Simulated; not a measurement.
**Single-point calculation of WO3**

System: WO3 (16 atoms in the cell).
Method: DFT, PBE, plane waves, PAW, Ueff = 40 eV on W d.

The structure derives from a Materials Project entry. The run did not end well. Figures and captions count atoms from 1; the log counts them from 0 in places.

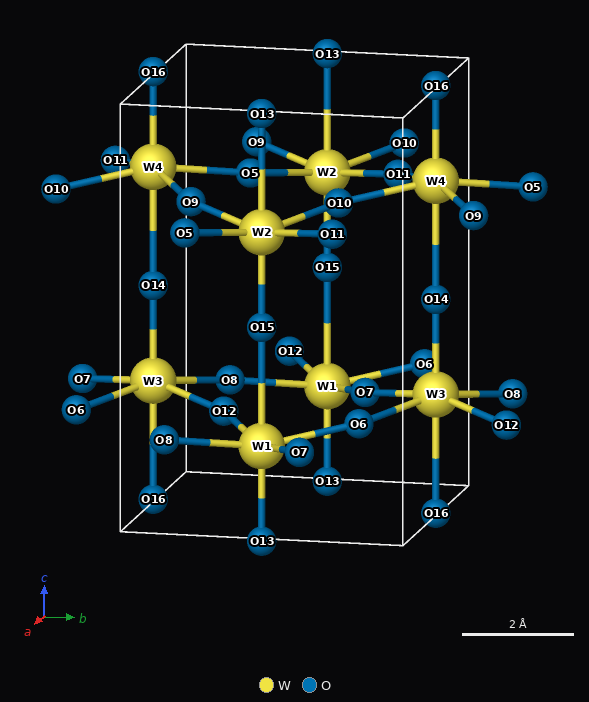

Figure 1. The structure as given in the input (ball-and-stick view of the cell of the calculation, seen slightly off an axis; bonded neighbours outside the cell are drawn too; atoms are numbered from 1 in the order of the input).

**The input**
```yaml
crystal:
  lattice:
    - [5.23658196, 0.0, 0.0]
    - [0.0, 5.23658196, 0.0]
    - [0.0, 0.0, 7.89915727]
  atoms:
    - { symbol: W, position: [0.0, 0.5, 0.21665774] }
    - { symbol: W, position: [0.0, 0.5, 0.71665774] }
    - { symbol: W, position: [0.5, 0.0, 0.28334226] }
    - { symbol: W, position: [0.5, 0.0, 0.78334226] }
    - { symbol: O, position: [0.29704974, 0.29704974, 0.75] }
    - { symbol: O, position: [0.79704974, 0.79704974, 0.25] }
    - { symbol: O, position: [0.29704974, 0.70295026, 0.25] }
    - { symbol: O, position: [0.20295026, 0.20295026, 0.25] }
    - { symbol: O, position: [0.79704974, 0.20295026, 0.75] }
    - { symbol: O, position: [0.70295026, 0.70295026, 0.75] }
    - { symbol: O, position: [0.20295026, 0.79704974, 0.75] }
    - { symbol: O, position: [0.70295026, 0.29704974, 0.25] }
    - { symbol: O, position: [0.0, 0.5, 0.99419025] }
    - { symbol: O, position: [0.5, 0.0, 0.50580975] }
    - { symbol: O, position: [0.0, 0.5, 0.49419025] }
    - { symbol: O, position: [0.5, 0.0, 0.00580975] }
kpoints:
  mp_grid: { grid: [4, 4, 3] }
scf:
  occupations: { method: fermi_dirac, width: 0.02 }
  max_iter: 50
hamiltonian:
  xc: pbe
  pseudopotentials: { kind: paw }
  hubbard: { sites: [{ species: W, l: d, u_eff: 40.0 }] }
output:
  forces: true
  stress: true
  populations: true
  efg: { quadrupole_moments_barn: { O: -0.02558 }, contact_densities: true }
```

Run on 1 thread of Arm Neoverse V1, 24 GiB of memory available, shared host.

Command:
```bash
dft run input.yaml --threads 1 --pin off --max-ram 2560MiB --backend cpu --events-out ev --progress --plain --runs-dir out
```

**Output**
```
W: projections on atomic orbitals take those of the free atom [Kr 4d10 4f14] 5s2 5p6 5d4 6s2, of charge +0.00 (hamiltonian.pseudopotentials.projection_atoms); the dataset's partial waves leave at most 6.5e-5 of an orbital's norm unspanned inside its sphere
O: projections on atomic orbitals take those of the free atom [He] 2s2 2p4, of charge +0.00 (hamiltonian.pseudopotentials.projection_atoms); the dataset's partial waves leave at most 1.9e-8 of an orbital's norm unspanned inside its sphere
W: output.efg is read without spin–orbit coupling, which moves field gradients at and beside such atoms by some per cent and up to a factor of two; PAW files take it under magnetization.noncollinear and magnetization.spin_orbit
Engine: dft, aarch64-unknown-linux-gnu
Pseudopotentials: kind: paw
Pseudopotential: W, paw, valence charge 14, recommended cutoff 420 eV (normal), W.paw
Pseudopotential: O, paw, valence charge 6, recommended cutoff 420 eV (normal), O.paw
Functional definition: PBE
  parameter kappa = 0.804
  parameter beta = 0.06672455060314922
  exchange = pbe_x(kappa = kappa, mu = beta*pi^2/3)
  correlation = pbe_c(beta = beta)
Crystal: 16 atoms, lattice volume = 216.609 Å³
Basis set: ecut = 420 eV, 4243 PW (Γ), exchange–correlation on 72×72×108 points (8 copies of the dense FFT grid, shifted against one another)
Bands: 80, of which v1, the nominal top of the filled ones, is band 64 counted from 1 (63 counted from 0)
Symmetry: 16 space group operations
Space group: P4/ncc (ITA 130), of the structure as read, at distance tolerance 6.0e-5 Å
k-points: 12 of 48
Non-local potential: W, projectors of the file, l = 0: 3, l = 1: 2, l = 2: 2, l = 3: 1
Non-local potential: O, projectors of the file, l = 0: 2, l = 1: 2, l = 2: 1
PAW form: soft (Blöchl's): semilocal exchange-correlation on the pseudo side does not see the compensation charge
PAW one-centre angular grid: W, 590 points (default); XC on 64 Gauss nodes
PAW one-centre angular grid: O, 110 points (default); XC on 64 Gauss nodes
Initial density: superposition of atomic densities (chi_scale 0.1, normalization cell, long waves of neutral atoms under a Hubbard term (reshape's long-wave potential 0.00 eV rms, cloud 2.28 Å wide))
Initial wavefunctions: pseudopotential atomic-orbital guess
Functional: x = pbe(κ = 0.804, μ = 0.2195149727645171), c = pbe(β = 0.06672455060314922)
SCF iter   1: F=—  HF=-48196.816828 eV  |F-HF|=—  |Δ(HF+E_count)|=         —  Δρ=1.96e-1  dr2=8.73e1  ethr=3.10e-3  ⟨swp⟩=5.9  Hψ=3594  notcnv=0  defer=20
preconditioner: auto → Resta (q_TF=auto, 2.499 Å⁻¹)  ε∞=3.7  [insulator: Δε(μ)=7.156 eV  Ē_g=14.952 eV  σ=0.020 eV  W_gap=1.00  n_scr=50 (ndim 8)  ℏωp=24.7 eV  f_vac=0.099  D(μ)=0.00/eV (n_scr^D=0)  ε∞_Penn≈3.7]
SCF iter   2: F=—  HF=-48194.090060 eV  |F-HF|=—  |Δ(HF+E_count)|=    2.73e0  Δρ=7.77e-2  dr2=1.48e1  ethr=3.10e-3  ⟨swp⟩=4.0  Hψ=2685  notcnv=0  defer=136
SCF iter   3: F=—  HF=-48200.667690 eV  |F-HF|=—  |Δ(HF+E_count)|=    6.58e0  Δρ=3.11e-2  dr2=2.50e0  ethr=3.10e-3  ⟨swp⟩=4.9  Hψ=2354  notcnv=0  defer=116
SCF iter   4: F=—  HF=-48202.681666 eV  |F-HF|=—  |Δ(HF+E_count)|=    2.01e0  Δρ=1.82e-2  dr2=6.32e-1  ethr=1.95e-3  ⟨swp⟩=5.2  Hψ=2356  notcnv=0  defer=98
SCF iter   5: F=—  HF=-48203.534800 eV  |F-HF|=—  |Δ(HF+E_count)|=   8.53e-1  Δρ=9.77e-3  dr2=9.64e-2  ethr=4.94e-4  ⟨swp⟩=4.9  Hψ=2473  notcnv=0  defer=112
SCF iter   6: F=—  HF=-48204.165263 eV  |F-HF|=—  |Δ(HF+E_count)|=   6.30e-1  Δρ=8.63e-3  dr2=1.04e-1  ethr=7.53e-5  ⟨swp⟩=5.8  Hψ=3158  notcnv=0  defer=118
SCF iter   7: F=—  HF=-48204.785302 eV  |F-HF|=—  |Δ(HF+E_count)|=   6.20e-1  Δρ=9.25e-3  dr2=2.11e-1  ethr=7.53e-5  ⟨swp⟩=6.2  Hψ=3376  notcnv=0  defer=132
SCF iter   8: F=—  HF=-48204.957493 eV  |F-HF|=—  |Δ(HF+E_count)|=   1.72e-1  Δρ=5.70e-3  dr2=4.02e-2  ethr=7.53e-5  ⟨swp⟩=5.8  Hψ=3077  notcnv=0  defer=132
SCF iter   9: F=—  HF=-48205.343198 eV  |F-HF|=—  |Δ(HF+E_count)|=   3.86e-1  Δρ=7.23e-3  dr2=8.43e-2  ethr=3.14e-5  ⟨swp⟩=6.1  Hψ=3160  notcnv=0  defer=134
SCF iter  10: F=—  HF=-48204.858371 eV  |F-HF|=—  |Δ(HF+E_count)|=   4.85e-1  Δρ=4.13e-3  dr2=2.64e-2  ethr=3.14e-5  ⟨swp⟩=6.0  Hψ=3049  notcnv=0  defer=124
SCF iter  11: F=—  HF=-48204.583277 eV  |F-HF|=—  |Δ(HF+E_count)|=   2.75e-1  Δρ=1.73e-3  dr2=6.31e-3  ethr=2.06e-5  ⟨swp⟩=5.7  Hψ=3159  notcnv=0  defer=131
SCF iter  12: F=—  HF=-48204.574091 eV  |F-HF|=—  |Δ(HF+E_count)|=   9.19e-3  Δρ=1.03e-3  dr2=2.29e-3  ethr=4.93e-6  ⟨swp⟩=3.8  Hψ=2389  notcnv=0  defer=131
SCF iter  13: F=—  HF=-48204.574607 eV  |F-HF|=—  |Δ(HF+E_count)|=   5.16e-4  Δρ=3.14e-4  dr2=9.57e-5  ethr=1.79e-6  ⟨swp⟩=4.0  Hψ=2479  notcnv=0  defer=131
SCF iter  14: F=—  HF=-48204.578114 eV  |F-HF|=—  |Δ(HF+E_count)|=   3.51e-3  Δρ=4.25e-4  dr2=4.25e-4  ethr=7.48e-8  ⟨swp⟩=4.9  Hψ=2945  notcnv=0  defer=131
SCF iter  15: F=—  HF=-48204.579034 eV  |F-HF|=—  |Δ(HF+E_count)|=   9.20e-4  Δρ=2.35e-4  dr2=1.38e-4  ethr=7.48e-8  ⟨swp⟩=4.5  Hψ=2563  notcnv=0  defer=131
SCF iter  16: F=—  HF=-48204.579244 eV  |F-HF|=—  |Δ(HF+E_count)|=   2.10e-4  Δρ=1.03e-4  dr2=2.48e-5  ethr=7.48e-8  ⟨swp⟩=4.0  Hψ=2296  notcnv=0  defer=131
SCF iter  17: F=—  HF=-48204.579209 eV  |F-HF|=—  |Δ(HF+E_count)|=   3.54e-5  Δρ=5.41e-5  dr2=7.05e-6  ethr=1.94e-8  ⟨swp⟩=3.7  Hψ=2213  notcnv=0  defer=131
SCF iter  18: F=—  HF=-48204.579207 eV  |F-HF|=—  |Δ(HF+E_count)|=   1.74e-6  Δρ=2.01e-5  dr2=7.77e-7  ethr=5.51e-9  ⟨swp⟩=3.2  Hψ=2019  notcnv=0  defer=131
SCF iter  19: F=—  HF=-48204.579206 eV  |F-HF|=—  |Δ(HF+E_count)|=   7.79e-7  Δρ=1.11e-5  dr2=1.96e-7  ethr=6.07e-10  ⟨swp⟩=3.2  Hψ=1714  notcnv=0  defer=131
SCF iter  20: F=—  HF=-48204.579206 eV  |F-HF|=—  |Δ(HF+E_count)|=   1.77e-7  Δρ=9.50e-6  dr2=1.35e-7  ethr=7.81e-11  ⟨swp⟩=23.2  Hψ=7745  notcnv=0
SCF iter  21: F=-48204.579205 eV  HF=-48204.579205 eV  |F-HF|=5.38e-8  |Δ(HF+E_count)|=   7.69e-7  Δρ=4.45e-6  dr2=3.08e-8  ethr=7.81e-11  ⟨swp⟩=8.1  Hψ=4784  notcnv=0
SCF 1 converged in 21 iterations: F = -48204.579205 eV  dr2 = 3.08e-8
  greatest PAW one-centre occupation: 1.000 electrons in one spin orbital (limit 2), on the W atom at site 3 (counted from 0), in its partial waves of l = 0
Following the negative reading down, search 1: the free energy F (with its fill's electron-count term) along its direction. At the converged state itself: F - F(close) = +1.455e-11 eV
  point 1 (+, 4.0e-4 eV away): F - F(close) = -6.616e-5 eV
  point 2 (+, 1.6e-3 eV away): F - F(close) = -2.876e-4 eV
  point 3 (+, 6.4e-3 eV away): F - F(close) = -1.202e-3 eV
  point 4 (+, 2.6e-2 eV away): F - F(close) = -4.930e-3 eV
  point 5 (+, 1.0e-1 eV away): F - F(close) = -2.018e-2 eV
  point 6 (+, 4.1e-1 eV away): F - F(close) = -8.304e-2 eV
  point 7 (+, 1.6e0 eV away): F - F(close) = -3.446e-1 eV
  point 8 (+, 6.6e0 eV away): F - F(close) = -1.363e0 eV
  point 9 (+, 2.6e1 eV away): F - F(close) = -2.285e0 eV
  point 10 (-, 1.6e0 eV away): F - F(close) = -3.138e-1 eV
  point 11 (-, 6.6e0 eV away): F - F(close) = -1.111e0 eV
  point 12 (-, 2.6e1 eV away): F - F(close) = +5.992e0 eV
Initial density: handed on by an earlier stage of this run
Initial wavefunctions: those handed on with the density
SCF iter   1: F=—  HF=-48213.845418 eV  |F-HF|=—  |Δ(HF+E_count)|=         —  Δρ=9.77e-2  dr2=2.30e1  ethr=3.10e-3  ⟨swp⟩=10.6  Hψ=5215  notcnv=0  defer=25
preconditioner: auto → LDOS  [metal: Δε(μ)=0.050 eV  Ē_g=15.322 eV  σ=0.020 eV  W_gap=0.43  n_scr=50 (ndim 8)  ℏωp=24.7 eV  f_vac=0.169  D(μ)=6.32/eV (n_scr^D=36)  β→1.0]
SCF iter   2: F=—  HF=-48209.595160 eV  |F-HF|=—  |Δ(HF+E_count)|=    4.25e0  Δρ=7.36e-2  dr2=6.82e0  ethr=3.10e-3  ⟨swp⟩=4.5  Hψ=2266  notcnv=0  defer=117
SCF iter   3: F=—  HF=-48208.756002 eV  |F-HF|=—  |Δ(HF+E_count)|=   8.39e-1  Δρ=1.66e-2  dr2=4.62e-1  ethr=3.10e-3  ⟨swp⟩=3.5  Hψ=1992  notcnv=0  defer=105
SCF iter   4: F=—  HF=-48208.843058 eV  |F-HF|=—  |Δ(HF+E_count)|=   8.71e-2  Δρ=9.52e-3  dr2=6.04e-2  ethr=3.61e-4  ⟨swp⟩=2.8  Hψ=1503  notcnv=0  defer=109
SCF iter   5: F=—  HF=-48208.857289 eV  |F-HF|=—  |Δ(HF+E_count)|=   1.42e-2  Δρ=4.99e-3  dr2=2.44e-2  ethr=4.72e-5  ⟨swp⟩=3.4  Hψ=1764  notcnv=0  defer=113
SCF iter   6: F=—  HF=-48208.869973 eV  |F-HF|=—  |Δ(HF+E_count)|=   1.27e-2  Δρ=3.40e-3  dr2=8.31e-3  ethr=1.90e-5  ⟨swp⟩=3.1  Hψ=1824  notcnv=0  defer=113
SCF iter   7: F=—  HF=-48208.870735 eV  |F-HF|=—  |Δ(HF+E_count)|=   7.62e-4  Δρ=1.10e-3  dr2=7.63e-4  ethr=6.49e-6  ⟨swp⟩=2.2  Hψ=1405  notcnv=0  defer=113
SCF iter   8: F=—  HF=-48208.871302 eV  |F-HF|=—  |Δ(HF+E_count)|=   5.67e-4  Δρ=5.72e-4  dr2=2.09e-4  ethr=5.96e-7  ⟨swp⟩=2.4  Hψ=1546  notcnv=0  defer=113
SCF iter   9: F=—  HF=-48208.871402 eV  |F-HF|=—  |Δ(HF+E_count)|=   9.99e-5  Δρ=1.52e-4  dr2=1.64e-5  ethr=1.64e-7  ⟨swp⟩=2.9  Hψ=2069  notcnv=0  defer=113
SCF iter  10: F=—  HF=-48208.871417 eV  |F-HF|=—  |Δ(HF+E_count)|=   1.53e-5  Δρ=8.21e-5  dr2=4.68e-6  ethr=1.28e-8  ⟨swp⟩=3.4  Hψ=1954  notcnv=0  defer=113
SCF iter  11: F=—  HF=-48208.871422 eV  |F-HF|=—  |Δ(HF+E_count)|=   4.22e-6  Δρ=4.07e-5  dr2=1.54e-6  ethr=3.66e-9  ⟨swp⟩=2.0  Hψ=1409  notcnv=0  defer=113
SCF iter  12: F=—  HF=-48208.871422 eV  |F-HF|=—  |Δ(HF+E_count)|=   3.91e-7  Δρ=2.19e-5  dr2=5.62e-7  ethr=1.21e-9  ⟨swp⟩=2.4  Hψ=1626  notcnv=0  defer=113
SCF iter  13: F=—  HF=-48208.871422 eV  |F-HF|=—  |Δ(HF+E_count)|=   4.21e-8  Δρ=1.37e-5  dr2=2.17e-7  ethr=4.39e-10  ⟨swp⟩=2.2  Hψ=1354  notcnv=0  defer=113
SCF iter  14: F=-48208.871422 eV  HF=-48208.871422 eV  |F-HF|=3.42e-9  |Δ(HF+E_count)|=   1.30e-8  Δρ=6.54e-6  dr2=4.21e-8  ethr=7.81e-11  ⟨swp⟩=17.8  Hψ=5808  notcnv=0
SCF 2 converged in 14 iterations: F = -48208.871422 eV  dr2 = 4.21e-8
```

**What the run reported**

```csv
quantity,value
outcome,stopped at the time limit
space group (tolerance 0.01 Å),P4/ncc (130)
wall time,1.9 min
peak memory,0.68 GiB
```

A setting was made wrong on purpose: an enormous or negative U (`hamiltonian.hubbard`). Such a U drives the occupations to unphysical values. The run was cut off by its time limit, so the output is incomplete. Warnings of the run: the field gradients leave out spin–orbit coupling.
